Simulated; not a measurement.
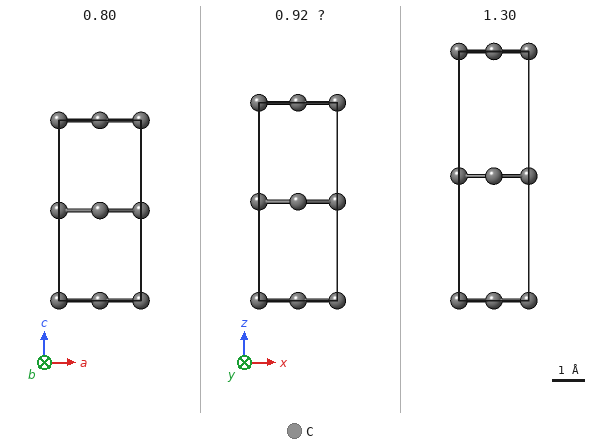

A scan of solid C (Fmmm): the ratio of the cell's length along z to its lengths across, counted as 1 for the reference, is changed at fixed volume (a c/a path), with the atoms kept at their fractional coordinates. x, y and z are the Cartesian axes of the input. The picture is a ball-and-stick view of the conventional cell (4 times the calculation's cell), repeated 1 × 1 × 1 with one cell outlined, seen along the b axis. Lengths and directions refer to the drawn axes.

Theory: DFT LDA, scalar-relativistic, plane waves, PAW. Set-up: plane-wave cutoff 420 eV; k-point mesh 18 × 18 × 18; occupations gaussian; smearing width 0.03 eV; no spin polarisation. Energies (free energies at the smearing named) are counted from the relaxed crystal.

```csv
axial ratio over its reference value,energy change (meV/atom)
0.80,383
0.85,207
0.92,?
0.96,14
1.00,0
1.05,20
1.10,77
1.20,293
1.30,626
```

One row is withheld. What is its energy?

A straight line between the two neighbours gives 84 meV/atom. A cubic through the four nearest rows (0.80, 0.85, 0.96, 1.00) gives, with Lagrange weights, (−0.1400)(383) + (0.4655)(207) + (0.9545)(14) + (−0.2800)(0) = 56 meV/atom. The calculation gives 56 meV/atom, so the cubic is right to the digits shown and the straight line 28 meV/atom too high, as the curve bends upwards here.

The whole profile:

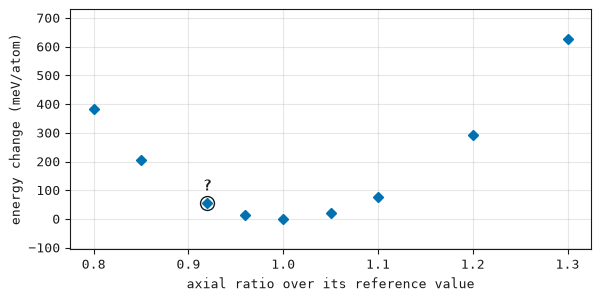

Run times: 9 of the runs behind this (LDA single point; inputs of 2 atoms) took 6.4 to 10 s of wall time each (median 6.9 s), on one thread of Arm Neoverse V2. Launch command: `dft run input.yaml --threads 1 --pin off --max-ram 2560MiB --backend cpu --events-out ev --progress --plain --runs-dir out`. The hosts were shared, and the program was a development build.
